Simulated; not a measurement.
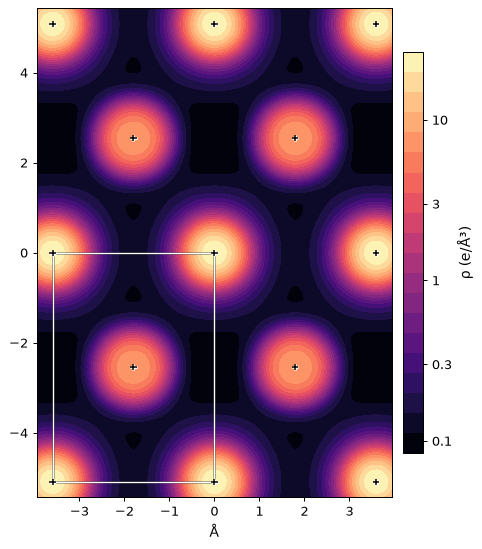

The valence pseudo-density on a plane through atoms (crosses mark nuclei in the plane).

These are results of an electronic-structure code, Kohn-Sham DFT of a periodic cell, PBE, built-in PAW, not measurements.

Candidates:
A. Ni, a = 2.46 Å, b = 2.46 Å, c = 4.10 Å, α = 90.00°, β = 90.00°, γ = 120.00°. Space group P6₃/mmc; a structure from a database of computed crystals, not necessarily the ambient phase; computed pressure about 3 GPa in this cell; spin-polarised.
B. ScCd, a = 3.60 Å, b = 3.60 Å, c = 3.60 Å, α = 90.00°, β = 90.00°, γ = 90.00°. Space group Pm-3m; a structure from a database of computed crystals, not necessarily the ambient phase; computed pressure about −3 GPa in this cell.
C. CaF2, a = 5.43 Å, b = 5.43 Å, c = 5.43 Å, α = 90.00°, β = 90.00°, γ = 90.00°. Space group Fm-3m; computed pressure about 4 GPa in this cell.

### Which candidate gave the map?

Candidate B: ScCd on the (011) plane of the conventional cell, which holds Cd and Sc. Sc–Cd (3.11 Å): the density is about 0.15 e/Å³ at the midpoint.

Run times: 3 timed runs behind this (PBE single point; inputs of 2 to 3 atoms) took 1.1 to 3.5 s of wall time each, on 1 to 2 threads of Arm Neoverse V2 or Intel Xeon at 2.3 GHz. The hosts were shared with other jobs. The program was a development build.
